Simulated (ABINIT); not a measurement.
**Run report: TaAl₃, geometry relaxation (part 3 of 3)**

Continued. System: TaAl₃ (I4/mmm, 4 atoms in the cell). Method: Kohn-Sham DFT of a periodic cell, LDA, JTH PAW LDA v2.0, no spin polarisation (ABINIT 10.8.3); cutoff 517.02 eV, 10×10×10 k-mesh, fermi-dirac of 0.05 eV. The structure derives from an entry of the Crystallography Open Database.

Geometry of the input (Å; fractional positions):
```
-1.9206  1.9206  4.2701
1.9206  -1.9206  4.2701
1.9206  1.9206  -4.2701
Ta 0.5000  0.5000  0.0000
Al 0.2500  0.7500  0.5000
Al 0.7500  0.2500  0.5000
Al 0.0000  0.0000  0.0000
```

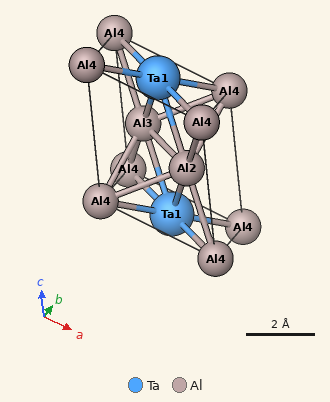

**Figure 1.** The geometry at step 2 of the log (ball-and-stick view of the reduced cell, seen slightly off an axis; atoms are numbered from 1 in the order of the input).

### The program's output, continued
```
--- !ResultsGS
iteration_state: {dtset: 1, itime: 4, icycle: 1, }
comment   : Summary of ground state results
lattice_vectors:
- [ -3.5857531,   3.5857531,   7.9755385, ]
- [  3.5857531,  -3.5857531,   7.9755385, ]
- [  3.5857531,   3.5857531,  -7.9755385, ]
lattice_lengths: [   9.45116,    9.45116,    9.45116, ]
lattice_angles: [135.407, 135.407,  64.898, ] # degrees, (23, 13, 12)
lattice_volume:   4.1018595E+02
convergence: {deltae: -3.325E-12, res2:  3.635E-10, residm:  3.488E-05, diffor: null, }
etotal    :  -6.56879013E+01
entropy   :   0.00000000E+00
fermie    :   2.87265394E-01
cartesian_stress_tensor: # hartree/bohr^3
- [ -4.90915858E-07,   0.00000000E+00,   0.00000000E+00, ]
- [  0.00000000E+00,  -4.90915858E-07,   0.00000000E+00, ]
- [  0.00000000E+00,   0.00000000E+00,   1.30275008E-06, ]
pressure_GPa:  -3.1472E-03
xred      :
- [  5.0000E-01,   5.0000E-01,   3.5735E-18, Ta]
- [  2.5000E-01,   7.5000E-01,   5.0000E-01, Al]
- [  7.5000E-01,   2.5000E-01,   5.0000E-01, Al]
- [  2.8777E-11,   2.8777E-11,   3.5735E-18, Al]
cartesian_forces: # hartree/bohr
- [ -2.04873758E-30,  -2.08998733E-30,  -1.16837496E-30, ]
- [  1.30624208E-30,   7.14995665E-31,   4.14185831E-31, ]
- [ -7.28745582E-31,  -5.49996665E-32,   3.40003294E-31, ]
- [  1.47124108E-30,   1.42999133E-30,   4.14185831E-31, ]
force_length_stats: {min:   8.06038043E-31, max:   3.15126526E-30, mean:   1.89900808E-30, }
...

 Integrated electronic density in atomic spheres:
 ------------------------------------------------
 Atom  Sphere_radius  Integrated_density
    1        2.41973         10.72224701
    2        1.90363          0.82392783
    3        1.90363          0.82392783
    4        1.90363          0.84913793

---OUTPUT-----------------------------------------------------------------------

 Cartesian coordinates (xcart) [bohr]
  1.46449214437943E-16 -1.20822120270703E-16  7.97553849643230E+00
  3.58575312717511E+00  4.44089209850063E-16  3.98776924844566E+00
  1.28627698794127E-15  3.58575312717511E+00  3.98776924844566E+00
  1.28135471019074E-17  1.28135470653310E-17  4.59027349659513E-10
 Reduced coordinates (xred)
  5.00000000028777E-01  5.00000000028777E-01  3.57346047794268E-18
  2.50000000028777E-01  7.50000000028777E-01  5.00000000000000E-01
  7.50000000028777E-01  2.50000000028777E-01  5.00000000000000E-01
  2.87772028428890E-11  2.87772028428890E-11  3.57346047794256E-18
 Cartesian forces (fcart) [Ha/bohr]; max,rms= 2.08999E-30 1.20243E-30 (free atoms)
 -2.04873757877975E-30 -2.08998732868807E-30 -1.16837495645315E-30
  1.30624208043004E-30  7.14995665077498E-31  4.14185831123604E-31
 -7.28745581713604E-31 -5.49996665444227E-32  3.40003294205944E-31
  1.47124108006331E-30  1.42999133015500E-30  4.14185831123604E-31
 Gradient of E wrt nuclear positions in reduced coordinates (gred)
  9.46633086265214E-30  9.17050802319426E-30  5.52202633654708E-30
 -1.18329135783152E-30 -5.42341872339446E-30 -3.94430452610506E-30
 -5.12759588393658E-30 -2.95822839457880E-31  5.52202633654708E-30
 -3.15544362088405E-30 -3.45126646034193E-30 -7.09974814698911E-30
 Scale of Primitive Cell (acell) [bohr]
  9.45116211261048E+00  9.45116211261048E+00  9.45116211261048E+00
 Real space primitive translations (rprimd) [bohr]
 -3.58575312717511E+00  3.58575312717511E+00  7.97553849597327E+00
  3.58575312717511E+00 -3.58575312717511E+00  7.97553849597327E+00
  3.58575312717511E+00  3.58575312717511E+00 -7.97553849597327E+00
 Unitary Cell Volume (ucvol) [Bohr^3]=  4.10185948218778E+02
 Angles (23,13,12)= [degrees]
  1.35407188508367E+02  1.35407188508367E+02  6.48981748428240E+01
 Lengths [Bohr]
  9.45116211261048E+00  9.45116211261048E+00  9.45116211261048E+00
 Stress tensor in cartesian coordinates (strten) [Ha/bohr^3]
 -4.90915858354993E-07  0.00000000000000E+00  0.00000000000000E+00
  0.00000000000000E+00 -4.90915858353258E-07  0.00000000000000E+00
  0.00000000000000E+00  0.00000000000000E+00  1.30275008288112E-06
 Total energy (etotal) [Ha]= -6.56879013119219E+01

 Difference of energy with previous step (new-old):
           Absolute (Ha)=-9.76868E-07
           Relative     =-1.48714E-08

--- Iteration: ( 5/60) Internal Cycle: (1/1)
--------------------------------------------------------------------------------

---SELF-CONSISTENT-FIELD CONVERGENCE--------------------------------------------

--- !BeginCycle
iteration_state: {dtset: 1, itime: 5, icycle: 1, }
solver: {iscf: 17, nstep: 100, nline: 4, wfoptalg: 10, }
tolerances: {tolvrs: 1.00E-09, }
...

     iter   Etot(hartree)      deltaE(h)  residm     nres2
 ETOT  1  -65.687901344711    -6.569E+01 3.019E-05 4.948E-06
 ETOT  2  -65.687901335854     8.857E-09 2.596E-05 3.628E-07
 ETOT  3  -65.687901335138     7.166E-10 1.928E-05 3.574E-08
 ETOT  4  -65.687901335081     5.645E-11 2.202E-05 7.763E-10

 At SCF step    4       nres2   =  7.76E-10 < tolvrs=  1.00E-09 =>converged.

 Cartesian components of stress tensor (hartree/bohr^3)
  sigma(1 1)= -3.89740563E-07  sigma(3 2)=  0.00000000E+00
  sigma(2 2)= -3.89740563E-07  sigma(3 1)=  0.00000000E+00
  sigma(3 3)=  9.63674681E-07  sigma(2 1)=  0.00000000E+00

--- !ResultsGS
iteration_state: {dtset: 1, itime: 5, icycle: 1, }
comment   : Summary of ground state results
lattice_vectors:
- [ -3.5858071,   3.5858071,   7.9752326, ]
- [  3.5858071,  -3.5858071,   7.9752326, ]
- [  3.5858071,   3.5858071,  -7.9752326, ]
lattice_lengths: [   9.45094,    9.45094,    9.45094, ]
lattice_angles: [135.405, 135.405,  64.901, ] # degrees, (23, 13, 12)
lattice_volume:   4.1018256E+02
convergence: {deltae:  5.645E-11, res2:  7.763E-10, residm:  2.202E-05, diffor: null, }
etotal    :  -6.56879013E+01
entropy   :   0.00000000E+00
fermie    :   2.87266200E-01
cartesian_stress_tensor: # hartree/bohr^3
- [ -3.89740563E-07,   0.00000000E+00,   0.00000000E+00, ]
- [  0.00000000E+00,  -3.89740563E-07,   0.00000000E+00, ]
- [  0.00000000E+00,   0.00000000E+00,   9.63674681E-07, ]
pressure_GPa:  -1.8064E-03
xred      :
- [  5.0000E-01,   5.0000E-01,   3.5735E-18, Ta]
- [  2.5000E-01,   7.5000E-01,   5.0000E-01, Al]
- [  7.5000E-01,   2.5000E-01,   5.0000E-01, Al]
- [  2.8777E-11,   2.8777E-11,   3.5735E-18, Al]
cartesian_forces: # hartree/bohr
- [  2.60557000E-30,   2.63306942E-30,   1.16841977E-30, ]
- [  2.06245647E-32,  -8.31857442E-31,  -3.64744797E-31, ]
- [ -1.71183887E-30,  -9.14355700E-31,  -3.89473258E-31, ]
- [ -9.14355700E-31,  -8.86856281E-31,  -4.14201719E-31, ]
force_length_stats: {min:   9.08543308E-31, max:   3.88423151E-30, mean:   2.02791249E-30, }
...

 Integrated electronic density in atomic spheres:
 ------------------------------------------------
 Atom  Sphere_radius  Integrated_density
    1        2.41973         10.72223135
    2        1.90363          0.82392661
    3        1.90363          0.82392661
    4        1.90363          0.84912527

---OUTPUT-----------------------------------------------------------------------

 Cartesian coordinates (xcart) [bohr]
 -7.36677372208055E-17  9.92952169298231E-17  7.97523257131584E+00
  3.58580707233342E+00 -2.22044604925031E-16  3.98761628588743E+00
  1.76059952431798E-16  3.58580707233342E+00  3.98761628588742E+00
  1.28137398496050E-17  1.28137398594186E-17  4.59009742322346E-10
 Reduced coordinates (xred)
  5.00000000028777E-01  5.00000000028777E-01  3.57346047794212E-18
  2.50000000028777E-01  7.50000000028777E-01  5.00000000000000E-01
  7.50000000028777E-01  2.50000000028777E-01  5.00000000000000E-01
  2.87772028428890E-11  2.87772028428890E-11  3.57346047794295E-18
 Cartesian forces (fcart) [Ha/bohr]; max,rms= 2.63307E-30 1.34242E-30 (free atoms)
  2.60557000355612E-30  2.63306942311872E-30  1.16841977461255E-30
  2.06245646719481E-32 -8.31857441768576E-31 -3.64744797365822E-31
 -1.71183886777170E-30 -9.14355700456369E-31 -3.89473258204183E-31
 -9.14355700456369E-31 -8.86856280893771E-31 -4.14201719042544E-31
 Gradient of E wrt nuclear positions in reduced coordinates (gred)
 -9.41702705607583E-30 -9.21981182977057E-30 -9.46633086265214E-30
  5.96576059573390E-30 -1.47911419728939E-31 -2.88172295147380E-46
  2.46519032881564E-31  5.96576059573390E-30  6.31088724176809E-30
  3.20474742746036E-30  3.40196265376561E-30  3.15544362088405E-30
 Scale of Primitive Cell (acell) [bohr]
  9.45094488817115E+00  9.45094488817115E+00  9.45094488817115E+00
 Real space primitive translations (rprimd) [bohr]
 -3.58580707233342E+00  3.58580707233342E+00  7.97523257085683E+00
  3.58580707233342E+00 -3.58580707233342E+00  7.97523257085683E+00
  3.58580707233342E+00  3.58580707233342E+00 -7.97523257085683E+00
 Unitary Cell Volume (ucvol) [Bohr^3]=  4.10182555879692E+02
 Angles (23,13,12)= [degrees]
  1.35405401553964E+02  1.35405401553964E+02  6.49009456542768E+01
 Lengths [Bohr]
  9.45094488817115E+00  9.45094488817115E+00  9.45094488817115E+00
 Stress tensor in cartesian coordinates (strten) [Ha/bohr^3]
 -3.89740563483745E-07  0.00000000000000E+00  0.00000000000000E+00
  0.00000000000000E+00 -3.89740563487215E-07  0.00000000000000E+00
  0.00000000000000E+00  0.00000000000000E+00  9.63674680656487E-07
 Total energy (etotal) [Ha]= -6.56879013350811E+01

 Difference of energy with previous step (new-old):
           Absolute (Ha)=-2.31592E-08
           Relative     =-3.52565E-10

 At Broyd/MD step   5, gradients are converged :
  max grad (force/stress) = 9.6367E-05 < tolmxf= 1.0000E-04 ha/bohr (free atoms)

================================================================================

 ----iterations are completed or convergence reached----

 Mean square residual over all n,k,spin=   31.323E-09; max=  22.016E-06
 reduced coordinates (array xred) for    4 atoms
       0.500000000029      0.500000000029      0.000000000000
       0.250000000029      0.750000000029      0.500000000000
       0.750000000029      0.250000000029      0.500000000000
       0.000000000029      0.000000000029      0.000000000000
 rms dE/dt=  6.6670E-30; max dE/dt=  3.1554E-30; dE/dt below (all hartree)
    1      -0.000000000000     -0.000000000000     -0.000000000000
    2       0.000000000000     -0.000000000000     -0.000000000000
    3      -0.000000000000      0.000000000000      0.000000000000
    4       0.000000000000      0.000000000000      0.000000000000

 cartesian coordinates (angstrom) at end:
    1     -0.00000000000000     0.00000000000000     4.22031132552857
    2      1.89752738408635    -0.00000000000000     2.11015566288573
    3      0.00000000000000     1.89752738408635     2.11015566288573
    4      0.00000000000000     0.00000000000000     0.00000000024290

 cartesian forces (hartree/bohr) at end:
    1      0.00000000000000     0.00000000000000     0.00000000000000
    2      0.00000000000000    -0.00000000000000    -0.00000000000000
    3     -0.00000000000000    -0.00000000000000    -0.00000000000000
    4     -0.00000000000000    -0.00000000000000    -0.00000000000000
 frms,max,avg= 1.3424156E-30 2.6330694E-30   0.000E+00  0.000E+00  0.000E+00 h/b

 cartesian forces (eV/Angstrom) at end:
    1      0.00000000000000     0.00000000000000     0.00000000000000
    2      0.00000000000000    -0.00000000000000    -0.00000000000000
    3     -0.00000000000000    -0.00000000000000    -0.00000000000000
    4     -0.00000000000000    -0.00000000000000    -0.00000000000000
 frms,max,avg= 6.9029787E-29 1.3539787E-28   0.000E+00  0.000E+00  0.000E+00 e/A
 length scales=  9.450944888171  9.450944888171  9.450944888171 bohr
              =  5.001224652927  5.001224652927  5.001224652927 angstroms
 Fermi (or HOMO) energy (hartree) =   0.28727   Average Vxc (hartree)=  -0.40721
 Eigenvalues (hartree) for nkpt= 102  k points:
 kpt#   1, nband= 15, wtk=  0.00100, kpt=  0.0000  0.0000  0.0000 (reduced coord)
  -2.19553   -0.96842   -0.96842   -0.96157   -0.12125    0.13607    0.17606    0.17774
   0.20284    0.20284    0.29277    0.33846    0.33846    0.35458    0.36288
      occupation numbers for kpt#   1
   2.00000    2.00000    2.00000    2.00000    2.00000    2.00000    2.00000    2.00000
   2.00000    2.00000    0.09531    0.00000    0.00000    0.00000    0.00000
 prteigrs : prtvol=0 or 1, do not print more k-points.

--- !EnergyTerms
iteration_state     : {dtset: 1, itime: 5, icycle: 1, }
comment             : Components of total free energy in Hartree
kinetic             :  8.86801997845417E+00
hartree             :  1.46790990981427E+01
xc                  : -1.14930676296195E+01
Ewald energy        : -4.87331181564065E+01
psp_core            :  3.31868949239106E+00
local_psp           : -1.80928951089627E+01
PAW spherical_terms : -1.42344265863607E+01
internal            : -6.56876989123614E+01
'-kT*entropy'       : -2.00455315598177E-04
total_energy        : -6.56878993676770E+01
total_energy_eV     : -1.78745880138099E+03
...

--- !EnergyTermsDC
iteration_state     : {dtset: 1, itime: 5, icycle: 1, }
comment             : '"Double-counting" decomposition of free energy'
band_energy         : -8.26013000546361E+00
Ewald energy        : -4.87331181564065E+01
psp_core            :  3.31868949239106E+00
xc_dc               : -1.86005408489340E+01
PAW spherical_terms :  6.58739863864744E+00
internal            : -6.56877008797655E+01
'-kT*entropy'       : -2.00455315598177E-04
total_energy_dc     : -6.56879013350811E+01
total_energy_dc_eV  : -1.78745885491678E+03
...

--- !EnergyTermsWithPAWCore
iteration_state     : {dtset: 1, itime: 5, icycle: 1, }
comment             : 'Components of total free energy, including PAW core contributions'
Total energy        : -1.63215484533284E+04
Total energy DC     : -1.63215484552958E+04
Total energy (eV)   : -4.44131959096013E+05
Total energy DC (eV): -4.44131959149549E+05
...

 Cartesian components of stress tensor (hartree/bohr^3)
  sigma(1 1)= -3.89740563E-07  sigma(3 2)=  0.00000000E+00
  sigma(2 2)= -3.89740563E-07  sigma(3 1)=  0.00000000E+00
  sigma(3 3)=  9.63674681E-07  sigma(2 1)=  0.00000000E+00

-Cartesian components of stress tensor (GPa)         [Pressure= -1.8064E-03 GPa]
- sigma(1 1)= -1.14665633E-02  sigma(3 2)=  0.00000000E+00
- sigma(2 2)= -1.14665633E-02  sigma(3 1)=  0.00000000E+00
- sigma(3 3)=  2.83522880E-02  sigma(2 1)=  0.00000000E+00

== END DATASET(S) ==============================================================
================================================================================

 -outvars: echo values of variables after computation  --------
            acell      9.4509448882E+00  9.4509448882E+00  9.4509448882E+00 Bohr
           etotal     -6.5687901335E+01
            fcart      2.6055700036E-30  2.6330694231E-30  1.1684197746E-30
                       2.0624564672E-32 -8.3185744177E-31 -3.6474479737E-31
                      -1.7118388678E-30 -9.1435570046E-31 -3.8947325820E-31
                      -9.1435570046E-31 -8.8685628089E-31 -4.1420171904E-31
            rprim     -3.7941254708E-01  3.7941254708E-01  8.4385557902E-01
                       3.7941254708E-01 -3.7941254708E-01  8.4385557902E-01
                       3.7941254708E-01  3.7941254708E-01 -8.4385557902E-01
           strten     -3.8974056348E-07 -3.8974056349E-07  9.6367468066E-07
                       0.0000000000E+00  0.0000000000E+00  0.0000000000E+00
           xangst     -3.8983287690E-17  5.2544765915E-17  4.2203113255E+00
                       1.8975273841E+00 -1.1750094465E-16  2.1101556629E+00
                       9.3166914516E-17  1.8975273841E+00  2.1101556629E+00
                       6.7807391103E-18  6.7807391154E-18  2.4289749505E-10
             xred      5.0000000003E-01  5.0000000003E-01  3.5734604779E-18
                       2.5000000003E-01  7.5000000003E-01  5.0000000000E-01
                       7.5000000003E-01  2.5000000003E-01  5.0000000000E-01
                       2.8777202843E-11  2.8777202843E-11  3.5734604779E-18
 Calculation completed.
```

### Trajectory as extended XYZ (Å, eV, eV/Å), 5 frames, from step=0 to step=4
```
4
Lattice="-1.9206 1.9206 4.2701 1.9206 -1.9206 4.2701 1.9206 1.9206 -4.2701" Properties=species:S:1:pos:R:3:forces:R:3 step=0 energy=-1787.42426
Ta    0.0000    0.0000    4.2701    0.0000   0.0000   0.0000
Al    1.9206    0.0000    2.1351    0.0000   0.0000   0.0000
Al    0.0000    1.9206    2.1351    0.0000   0.0000   0.0000
Al    0.0000    0.0000    0.0000    0.0000   0.0000   0.0000
4
Lattice="-1.9110 1.9110 4.2497 1.9110 -1.9110 4.2497 1.9110 1.9110 -4.2497" Properties=species:S:1:pos:R:3:forces:R:3 step=1 energy=-1787.44680
Ta    0.0000    0.0000    4.2497    0.0000   0.0000   0.0000
Al    1.9110    0.0000    2.1249    0.0000   0.0000   0.0000
Al    0.0000    1.9110    2.1249    0.0000   0.0000   0.0000
Al    0.0000    0.0000    0.0000    0.0000   0.0000   0.0000
4
Lattice="-1.8968 1.8968 4.2193 1.8968 -1.8968 4.2193 1.8968 1.8968 -4.2193" Properties=species:S:1:pos:R:3:forces:R:3 step=2 energy=-1787.45883
Ta    0.0000    0.0000    4.2193    0.0000   0.0000   0.0000
Al    1.8968    0.0000    2.1096    0.0000   0.0000   0.0000
Al    0.0000    1.8968    2.1096    0.0000   0.0000   0.0000
Al    0.0000    0.0000    0.0000    0.0000   0.0000   0.0000
4
Lattice="-1.8975 1.8975 4.2205 1.8975 -1.8975 4.2205 1.8975 1.8975 -4.2205" Properties=species:S:1:pos:R:3:forces:R:3 step=3 energy=-1787.45885
Ta    0.0000    0.0000    4.2205    0.0000   0.0000   0.0000
Al    1.8975    0.0000    2.1102    0.0000   0.0000   0.0000
Al    0.0000    1.8975    2.1102    0.0000   0.0000   0.0000
Al    0.0000    0.0000    0.0000    0.0000   0.0000   0.0000
4
Lattice="-1.8975 1.8975 4.2203 1.8975 -1.8975 4.2203 1.8975 1.8975 -4.2203" Properties=species:S:1:pos:R:3:forces:R:3 step=4 energy=-1787.45886
Ta    0.0000    0.0000    4.2203    0.0000   0.0000   0.0000
Al    1.8975    0.0000    2.1102    0.0000   0.0000   0.0000
Al    0.0000    1.8975    2.1102    0.0000   0.0000   0.0000
Al    0.0000    0.0000    0.0000    0.0000   0.0000   0.0000
```

### Results in brief

```json
{"quantity": "outcome", "value": "converged"}
{"quantity": "space group (tolerance 0.01 Å)", "value": "I4/mmm (139)"}
{"quantity": "electrons treated", "value": "22"}
{"quantity": "free energy", "value": "−1787.4589 eV"}
{"quantity": "Fermi energy", "value": "7.817 eV"}
{"quantity": "gap on the k-point mesh", "value": "none (metallic)"}
{"quantity": "pressure", "value": "0.00 GPa"}
{"quantity": "final volume", "value": "60.78 Å³"}
{"quantity": "largest force (length of the vector) at the end", "value": "under 0.001 eV/Å"}
{"quantity": "final cell", "value": "a = 5.001 Å, b = 5.001 Å, c = 5.001 Å, α = 135.41°, β = 135.41°, γ = 64.90°"}
{"quantity": "hardware", "value": "4 threads of Arm Neoverse V2, 24 GiB of memory available, shared host"}
{"quantity": "wall time", "value": "2.5 min (CPU time 10 min)"}
{"quantity": "peak memory", "value": "0.6 GiB"}
```

### Remarks

Spin–orbit coupling is left out, which matters for Ta.
